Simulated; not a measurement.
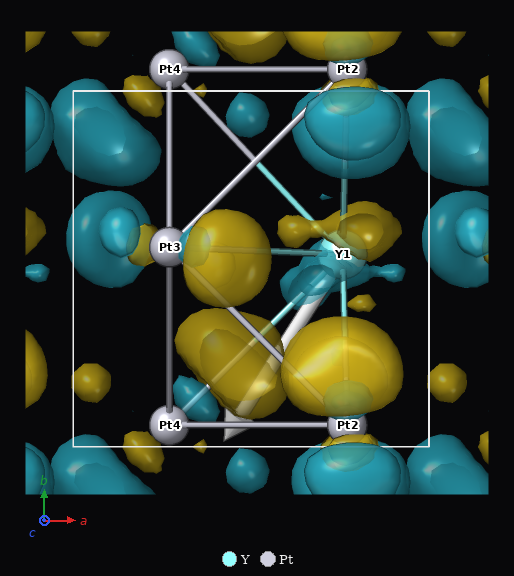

Figure 1: YPt3. Y1 was moved by 0.10 Å roughly along [−1 −2 0] in the axes of the cell drawn (arrow, not to scale). Change of the density less the rigid motion of the neutral atom's own density: yellow surfaces at +0.004 and cyan ones at −0.004 e/Å³, in the cell of the calculation (origin moved) seen along the c axis.

Space group Pm-3m; the calculation finds a residual pressure of about 8 GPa at this fixed cell.

These are results of an electronic-structure code, DFT PBE, scalar-relativistic, plane waves, PAW, not measurements.

In a PAW calculation such maps are meaningful between the atoms, not at the nuclei.

Q: Describe the electronic response.

A: About 0.06 e is rearranged in the cell. Outside the cores the largest gain, 0.018 e/Å³, lies 1.0 Å from a platinum nucleus and 1.7 Å from an yttrium one, and the largest loss, 0.015 e/Å³, lies 1.0 Å from a platinum nucleus.

Q: How much does the computed force on the atom change?

A: The force on it changes by 1.08 eV/Å along the move, against it: a stiffness of about 11 eV/Å² for this sublattice shift.

Run times: of two timed runs behind this (inputs of 4 atoms), the shorter took 33 s of wall time and the longer 2.5 min, on one thread of Arm Neoverse N1. Launch command: `dft run input.yaml --threads 1 --pin off --max-ram 2560MiB --backend cpu --events-out ev --progress --plain --runs-dir out`. The hosts were shared, and the program was a development build.
